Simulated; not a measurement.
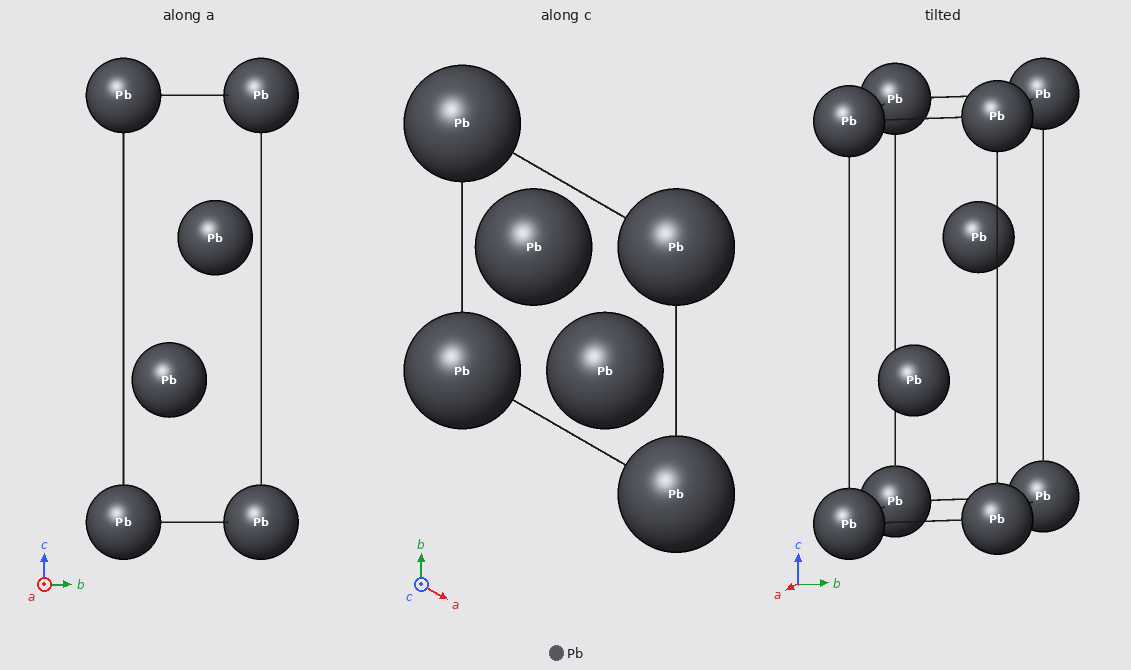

Shown here is a spheres-only view of the crystal, taken along the a axis, along the c axis and slightly off an axis. The edges of the conventional unit cell are marked.

Lattice: a = 3.31 Å, b = 3.31 Å, c = 8.89 Å, α = 90.00°, β = 90.00°, γ = 120.00°.

Q: How many atoms does the cell contain?

A: 3 (lead), counting shared atoms by their share.

Q: What kind of lattice is this?

A: Rhombohedral (trigonal R) lattice; the crystal system is trigonal.

Q: What space-group symmetry does the structure have?

A: R-3m (No. 166), with Pb on 3a.

The structure comes from a structure listed in the Materials Project. The cell was then strained or its atoms displaced on purpose. It was run through an electronic-structure code as a DFT input.

Time and hardware: the LDA single point behind this (4 atoms in its input) took 7.4 s of wall time on 8 threads of AMD EPYC (Zen 3), with a peak memory of 0.76 GiB. The host was shared with other jobs. The program was a development build.
